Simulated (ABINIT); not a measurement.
# CoNiO2 (P4/mmm) in ABINIT: single point with PBEsol

Aim: the single point of CoNiO2 with PBEsol.

All numbers are computed with ABINIT 10.8.3 (patched build); they aren't measurements. Logs are shortened: lines on timing, memory, paths and dates and some standing lists are left out, and cuts for length are marked. The log counts tension as positive stress, the text compression.

**1. Starting point**

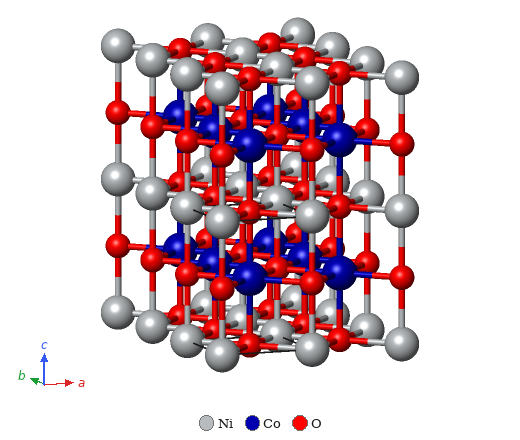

The structure, seen slightly off an axis (nickel light grey, cobalt blue, oxygen red).

The cell comes from a database or a generator and needn't be the stable form of this composition.

**2. Single point, PBEsol, collinear spin, ferromagnetic start**

Contents of run.abi:

```
pp_dirpath "./"
pseudos "Ni.GGA_PBE-JTH.xml, Co.GGA_PBE-JTH.xml, O.GGA_PBE-JTH.xml"

acell 5.6962638184 5.6962638184 7.9789622701
rprim
     1.0000000000     0.0000000000     0.0000000000
     0.0000000000     1.0000000000     0.0000000000
     0.0000000000     0.0000000000     1.0000000000
ntypat 3
znucl 28 27 8
natom 4
typat 1 2 3 3
xred
     0.0000000000     0.0000000000     0.0000000000
     0.5000000000     0.5000000000     0.5000000000
     0.0000000000     0.0000000000     0.5000000000
     0.5000000000     0.5000000000     0.0000000000

ecut 41.0
pawecutdg 63.0
pawxcdev 0

kptopt 1
ngkpt 9 9 6
nshiftk 1
shiftk 0.0 0.0 0.0

ixc -116133

nband 29
occopt 3
tsmear 0.00183747

nsppol 2
spinat
     0.0000000000     0.0000000000     2.5000000000
     0.0000000000     0.0000000000     5.0000000000
     0.0000000000     0.0000000000     0.0000000000
     0.0000000000     0.0000000000     0.0000000000

nstep 100
tolvrs 1.0e-9

iomode 3
prtwf 0
prtden 0
prteig 0
prtebands 0
```

Potentials or basis: JTH PAW PBE v2.0.

On the command line:

```
$ mpirun --bind-to none -np 4 abinit run.abi > log 2>&1
```

run.abo:

```text
.Version 10.8.3 of ABINIT
 Symmetries : space group P4/m m m (#123); Bravais tP (primitive tetrag.)
================================================================================
 Values of the parameters that define the memory need of the present run
     intxc =       0    ionmov =       0      iscf =      17    lmnmax =      18
     lnmax =       6     mgfft =      48  mpssoang =       3    mqgrid =    3001
     natom =       4  nloc_mem =       2    nspden =       2   nspinor =       1
    nsppol =       2      nsym =      16    n1xccc =       1    ntypat =       3
    occopt =       3   xclevel =       2
       mpw =        3269          nfft =       62208          nkpt =          60
Pmy_natom=         1
 PAW method is used; the additional fine FFT grid is defined by:
   mgfftf=        60    nfftf =    121500
================================================================================
================================================================================

--------------------------------------------------------------------------------
------------- Echo of variables that govern the present computation ------------
--------------------------------------------------------------------------------
 -outvars: echo values of preprocessed input variables --------
            acell      5.6962638184E+00  5.6962638184E+00  7.9789622701E+00 Bohr
              amu      5.86900000E+01  5.89332000E+01  1.59994000E+01
             ecut      4.10000000E+01 Hartree
                       outvar_i_n : Printing only first  50 k-points.
              ixc     -116133
                       outvar_i_n : Printing only first  50 k-points.
         kptrlatt        9    0    0      0    9    0      0    0    6
          kptrlen      4.78737736E+01
            natom           4
            nband          29
            ngfft          36      36      48
          ngfftdg          45      45      60
             nkpt          60
           nspden           2
           nsppol           2
            nstep         100
             nsym          16
           ntypat           3
                       prtocc : prtvol=0, do not print more k-points.
                       1.000000  1.000000  1.000000  1.000000  1.000000  1.000000
                       1.000000  1.000000  1.000000  1.000000  1.000000  1.000000
                       1.000000  1.000000  1.000000  1.000000  1.000000  1.000000
                       1.000000  1.000000  1.000000  1.000000  1.000000  1.000000
                       0.000000  0.000000  0.000000  0.000000  0.000000
                       1.000000  1.000000  1.000000  1.000000  1.000000  1.000000
                       1.000000  1.000000  1.000000  1.000000  1.000000  1.000000
                       1.000000  1.000000  1.000000  1.000000  1.000000  1.000000
                       1.000000  1.000000  1.000000  1.000000  1.000000  1.000000
                       0.000000  0.000000  0.000000  0.000000  0.000000
                       1.000000  1.000000  1.000000  1.000000  1.000000  1.000000
                       1.000000  1.000000  1.000000  1.000000  1.000000  1.000000
                       1.000000  1.000000  1.000000  1.000000  1.000000  1.000000
                       1.000000  1.000000  1.000000  1.000000  1.000000  1.000000
                       0.000000  0.000000  0.000000  0.000000  0.000000
                       1.000000  1.000000  1.000000  1.000000  1.000000  1.000000
                       1.000000  1.000000  1.000000  1.000000  1.000000  1.000000
[... 218 lines left out ...]
                       1.000000  1.000000  1.000000  1.000000  1.000000  1.000000
                       1.000000  1.000000  1.000000  1.000000  1.000000  1.000000
                       1.000000  1.000000  1.000000  1.000000  1.000000  1.000000
                       1.000000  1.000000  1.000000  1.000000  1.000000  0.000000
                       0.000000  0.000000  0.000000  0.000000  0.000000
                       1.000000  1.000000  1.000000  1.000000  1.000000  1.000000
                       1.000000  1.000000  1.000000  1.000000  1.000000  1.000000
                       1.000000  1.000000  1.000000  1.000000  1.000000  1.000000
                       1.000000  1.000000  1.000000  1.000000  1.000000  0.000000
                       0.000000  0.000000  0.000000  0.000000  0.000000
                       1.000000  1.000000  1.000000  1.000000  1.000000  1.000000
                       1.000000  1.000000  1.000000  1.000000  1.000000  1.000000
                       1.000000  1.000000  1.000000  1.000000  1.000000  1.000000
                       1.000000  1.000000  1.000000  1.000000  1.000000  0.000000
                       0.000000  0.000000  0.000000  0.000000  0.000000
                       prtocc : prtvol=0, do not print more k-points.
           occopt           3
        pawecutdg      6.30000000E+01 Hartree
         pawxcdev           0
           prtden           0
        prtebands           0
           prteig           0
            prtwf           0
          spgroup         123
           spinat      0.0000000000E+00  0.0000000000E+00  2.5000000000E+00
                       0.0000000000E+00  0.0000000000E+00  5.0000000000E+00
                       0.0000000000E+00  0.0000000000E+00  0.0000000000E+00
                       0.0000000000E+00  0.0000000000E+00  0.0000000000E+00
           tolvrs      1.00000000E-09
           tsmear      1.83747000E-03 Hartree
            typat      1  2  3  3
           useylm           1
                       outvars : Printing only first  50 k-points.
           xangst      0.0000000000E+00  0.0000000000E+00  0.0000000000E+00
                       1.5071664990E+00  1.5071664990E+00  2.1111424986E+00
                       0.0000000000E+00  0.0000000000E+00  2.1111424986E+00
                       1.5071664990E+00  1.5071664990E+00  0.0000000000E+00
            xcart      0.0000000000E+00  0.0000000000E+00  0.0000000000E+00
                       2.8481319092E+00  2.8481319092E+00  3.9894811350E+00
                       0.0000000000E+00  0.0000000000E+00  3.9894811350E+00
                       2.8481319092E+00  2.8481319092E+00  0.0000000000E+00
             xred      0.0000000000E+00  0.0000000000E+00  0.0000000000E+00
                       5.0000000000E-01  5.0000000000E-01  5.0000000000E-01
[... 140 lines left out ...]
    3  O   1.41465     2.381359     2.102853      4.484212     0.278506
    4  O   1.41465     2.368682     2.109505      4.478187     0.259177
 ------------------------------------------------------------------------------------------------------------
  Sum:                22.174068    17.778843     39.952912     4.395225
 Total magnetization (from the atomic spheres):                4.395225
 Total magnetization (exact up - dn):                          4.541996

================================================================================

 ----iterations are completed or convergence reached----

 Mean square residual over all n,k,spin=   60.587E-09; max=  41.476E-06
 reduced coordinates (array xred) for    4 atoms
       0.000000000000      0.000000000000      0.000000000000
       0.500000000000      0.500000000000      0.500000000000
       0.000000000000      0.000000000000      0.500000000000
       0.500000000000      0.500000000000      0.000000000000
 rms dE/dt=  0.0000E+00; max dE/dt=  0.0000E+00; dE/dt below (all hartree)
    1       0.000000000000      0.000000000000      0.000000000000
    2       0.000000000000      0.000000000000      0.000000000000
    3       0.000000000000      0.000000000000      0.000000000000
    4       0.000000000000      0.000000000000      0.000000000000

 cartesian coordinates (angstrom) at end:
    1      0.00000000000000     0.00000000000000     0.00000000000000
    2      1.50716649897181     1.50716649897181     2.11114249856367
    3      0.00000000000000     0.00000000000000     2.11114249856367
    4      1.50716649897181     1.50716649897181     0.00000000000000

 cartesian forces (hartree/bohr) at end:
    1     -0.00000000000000    -0.00000000000000    -0.00000000000000
    2     -0.00000000000000    -0.00000000000000    -0.00000000000000
    3     -0.00000000000000    -0.00000000000000    -0.00000000000000
    4     -0.00000000000000    -0.00000000000000    -0.00000000000000
 frms,max,avg= 0.0000000E+00 0.0000000E+00   0.000E+00  0.000E+00  0.000E+00 h/b

 cartesian forces (eV/Angstrom) at end:
    1     -0.00000000000000    -0.00000000000000    -0.00000000000000
    2     -0.00000000000000    -0.00000000000000    -0.00000000000000
    3     -0.00000000000000    -0.00000000000000    -0.00000000000000
    4     -0.00000000000000    -0.00000000000000    -0.00000000000000
 frms,max,avg= 0.0000000E+00 0.0000000E+00   0.000E+00  0.000E+00  0.000E+00 e/A
 length scales=  5.696263818400  5.696263818400  7.978962270100 bohr
              =  3.014332997944  3.014332997944  4.222284997127 angstroms
 Fermi (or HOMO) energy (hartree) =   0.34592   Average Vxc (hartree)=  -0.45744
 Magnetization (Bohr magneton)=  4.54197229E+00
 Total spin up =  2.57709861E+01   Total spin down =  2.12290139E+01
 Eigenvalues (hartree) for nkpt=  60  k points, SPIN UP:
 kpt#   1, nband= 29, wtk=  0.00206, kpt=  0.0000  0.0000  0.0000 (reduced coord)
  -3.46801   -3.20214   -2.01966   -2.01680   -2.01680   -1.86040   -1.86040   -1.85041
  -0.39363   -0.34466    0.09613    0.18603    0.18603    0.20488    0.22993    0.23204
   0.23278    0.23278    0.23641    0.24426    0.24426    0.25005    0.25306    0.26902
   0.28556    0.28556    0.38226    0.55480    0.71129
      occupation numbers for kpt#   1
   1.00000    1.00000    1.00000    1.00000    1.00000    1.00000    1.00000    1.00000
   1.00000    1.00000    1.00000    1.00000    1.00000    1.00000    1.00000    1.00000
   1.00000    1.00000    1.00000    1.00000    1.00000    1.00000    1.00000    1.00000
   1.00000    1.00000    0.00000    0.00000    0.00000
 prteigrs : prtvol=0 or 1, do not print more k-points.

 Eigenvalues (hartree) for nkpt=  60  k points, SPIN DOWN:
 kpt#   1, nband= 29, wtk=  0.00206, kpt=  0.0000  0.0000  0.0000 (reduced coord)
  -3.40690   -3.09303   -1.95888   -1.95760   -1.95760   -1.75179   -1.75179   -1.74826
  -0.37619   -0.32452    0.11023    0.20441    0.20441    0.25145    0.25281    0.25281
   0.25874    0.29532    0.29532    0.30081    0.32720    0.33002    0.34381    0.34381
   0.35238    0.37245    0.39836    0.57795    0.72647
      occupation numbers for kpt#   1
   1.00000    1.00000    1.00000    1.00000    1.00000    1.00000    1.00000    1.00000
   1.00000    1.00000    1.00000    1.00000    1.00000    1.00000    1.00000    1.00000
   1.00000    1.00000    1.00000    1.00000    0.99996    0.99983    0.75941    0.75941
   0.02883    0.00000    0.00000    0.00000    0.00000
 prteigrs : prtvol=0 or 1, do not print more k-points.

--- !EnergyTerms
iteration_state     : {dtset: 1, }
comment             : Components of total free energy in Hartree
kinetic             :  5.55290072470955E+01
hartree             :  9.08344659698618E+01
xc                  : -1.53526240102673E+01
Ewald energy        : -2.23976283959438E+02
psp_core            :  8.40465934798194E+00
local_psp           : -2.87039005463629E+02
PAW spherical_terms :  2.24076698629852E+01
internal            : -3.49192111005411E+02
'-kT*entropy'       : -2.22550781557231E-03
total_energy        : -3.49194336513226E+02
total_energy_eV     : -9.50206196577046E+03
...

--- !EnergyTermsDC
iteration_state     : {dtset: 1, }
comment             : '"Double-counting" decomposition of free energy'
band_energy         : -3.11217678546332E+01
Ewald energy        : -2.23976283959438E+02
psp_core            :  8.40465934798194E+00
xc_dc               : -8.61192983932700E+01
PAW spherical_terms : -1.63794225667488E+01
internal            : -3.49192113426108E+02
'-kT*entropy'       : -2.22550781557231E-03
total_energy_dc     : -3.49194338933924E+02
total_energy_dc_eV  : -9.50206203164100E+03
...

--- !EnergyTermsWithPAWCore
iteration_state     : {dtset: 1, }
comment             : 'Components of total free energy, including PAW core contributions'
Total energy        : -3.06170268558080E+03
Total energy DC     : -3.06170268800150E+03
Total energy (eV)   : -8.33131743476964E+04
Total energy DC (eV): -8.33131744135670E+04
...

 Cartesian components of stress tensor (hartree/bohr^3)
  sigma(1 1)=  4.16339201E-04  sigma(3 2)=  0.00000000E+00
  sigma(2 2)=  4.16339201E-04  sigma(3 1)=  0.00000000E+00
  sigma(3 3)=  3.60944721E-04  sigma(2 1)=  0.00000000E+00

-Cartesian components of stress tensor (GPa)         [Pressure= -1.1706E+01 GPa]
- sigma(1 1)=  1.22491222E+01  sigma(3 2)=  0.00000000E+00
- sigma(2 2)=  1.22491222E+01  sigma(3 1)=  0.00000000E+00
- sigma(3 3)=  1.06193603E+01  sigma(2 1)=  0.00000000E+00

== END DATASET(S) ==============================================================
================================================================================

 -outvars: echo values of variables after computation  --------
            acell      5.6962638184E+00  5.6962638184E+00  7.9789622701E+00 Bohr
           etotal     -3.4919433893E+02
            fcart     -0.0000000000E+00 -0.0000000000E+00 -0.0000000000E+00
                      -0.0000000000E+00 -0.0000000000E+00 -0.0000000000E+00
                      -0.0000000000E+00 -0.0000000000E+00 -0.0000000000E+00
                      -0.0000000000E+00 -0.0000000000E+00 -0.0000000000E+00
           strten      4.1633920089E-04  4.1633920089E-04  3.6094472138E-04
                       0.0000000000E+00  0.0000000000E+00  0.0000000000E+00
           xangst      0.0000000000E+00  0.0000000000E+00  0.0000000000E+00
                       1.5071664990E+00  1.5071664990E+00  2.1111424986E+00
                       0.0000000000E+00  0.0000000000E+00  2.1111424986E+00
                       1.5071664990E+00  1.5071664990E+00  0.0000000000E+00
             xred      0.0000000000E+00  0.0000000000E+00  0.0000000000E+00
                       5.0000000000E-01  5.0000000000E-01  5.0000000000E-01
                       0.0000000000E+00  0.0000000000E+00  5.0000000000E-01
                       5.0000000000E-01  5.0000000000E-01  0.0000000000E+00
 Calculation completed.
```

Run time: 17 min. Hardware: 4 MPI ranks of Arm Neoverse N1, shared host; peak memory 0.84 GiB.

What came out:

| Property | Result |
| --- | --- |
| Free energy | -9502.0620 eV |
| Pressure | -11.7 GPa |
| Band gap on the k mesh | none (metal or under the smearing width) |
| Net moment | 4.54 μB per cell |
| Site moments | Ni +1.34; Co +2.52; O +0.28, +0.26 μB |
| Valence electrons inside the program's atomic spheres | Ni 15.73; Co 15.26; O 4.48 |

Caveat: the PAW data sets were made with another functional, which shifts forces and pressure a little; semilocal functionals often make such compounds metallic where correlation or magnetic order opens a gap, which also shifts bond lengths. With open d or f shells a metallic result of PBEsol can be an artefact of self-interaction; +U or a hybrid may open a gap.

**3. The reference run**

An earlier run on the cell as given: functional PBEsol; potentials or basis JTH PAW PBE v2.0; cutoff 1116 eV; k mesh 9 × 9 × 6; occupations fermi-dirac, width 0.05 eV; collinear spin, ferromagnetic start; starting moments [1.0, 2.0, 0.0, 0.0] μB.

- Pressure: -11.7 GPa
- Band gap on the k mesh: none (metal or under the smearing width)
- Net moment: 4.54 μB per cell
- Site moments: Ni +1.34; Co +2.52; O +0.28, +0.26 μB
- Valence electrons inside the program's atomic spheres: Ni 15.73; Co 15.26; O 4.48
